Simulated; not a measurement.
The structure in question:

```cif
data_structure
_symmetry_space_group_name_H-M 'P 1'
_symmetry_Int_Tables_number 1
_cell_length_a 6.5502
_cell_length_b 6.5502
_cell_length_c 3.6136
_cell_angle_alpha 90.000
_cell_angle_beta 90.000
_cell_angle_gamma 120.000
_cell_volume 134.27
loop_
_atom_site_label
_atom_site_type_symbol
_atom_site_fract_x
_atom_site_fract_y
_atom_site_fract_z
_atom_site_occupancy
Zr1 Zr 0.58547 0.00000 0.00000 1
Zr2 Zr 0.41453 0.41453 0.00000 1
Zr3 Zr 0.00000 0.58547 0.00000 1
Si1 Si 0.00000 0.00000 0.00000 1
Si2 Si 0.33333 0.66667 0.50000 1
Si3 Si 0.66667 0.33333 0.50000 1
Ru1 Ru 0.24526 0.00000 0.50000 1
Ru2 Ru 0.75474 0.75474 0.50000 1
Ru3 Ru 0.00000 0.24526 0.50000 1
```

What would you see if this were drawn?

The structure is one of ZrSiRu. Space group P-62m (No. 189), lattice primitive hexagonal. Counting shared atoms by their share gives 3 Zr, 3 Si, 3 Ru, or 9 atoms.

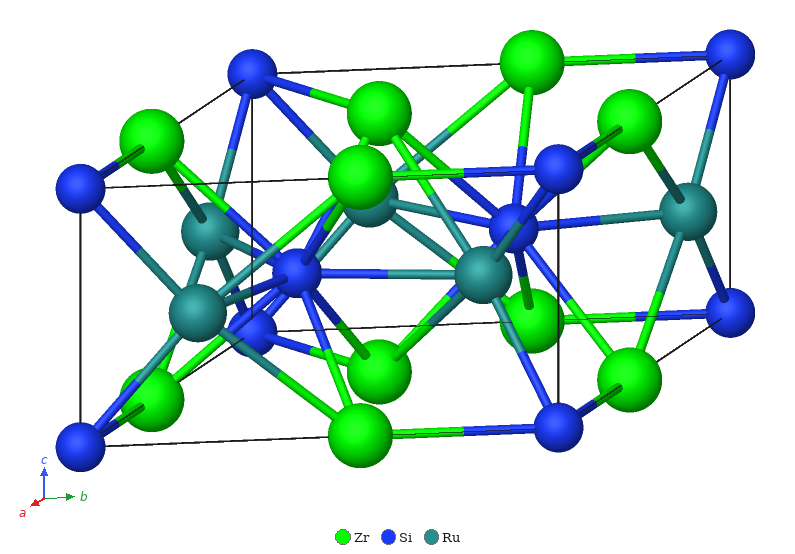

Shown here is a ball-and-stick view of the crystal, taken slightly off an axis. The outline marks the conventional unit cell.

It goes back to a structure as deposited in the Crystallography Open Database. It was relaxed at fixed volume with the program, DFT r2SCAN, scalar-relativistic, plane waves, PAW.

At this level of theory the cell isn't at rest (compressed, at 14 GPa), so its distances can differ from those at equilibrium, the more so the softer the solid.

Time and hardware: a run of the r2SCAN fixed-volume relaxation behind this (9 atoms in its input) took 99 s of wall time on 2 threads of Intel Xeon Platinum 8488C (Sapphire Rapids), with a peak memory of 0.86 GiB. The command was `dft run input.yaml --threads 2 --pin off --max-ram 5120MiB --backend cpu --events-out ev --progress --plain --runs-dir out`. The host was shared, so the time is rough. The program was a development build.
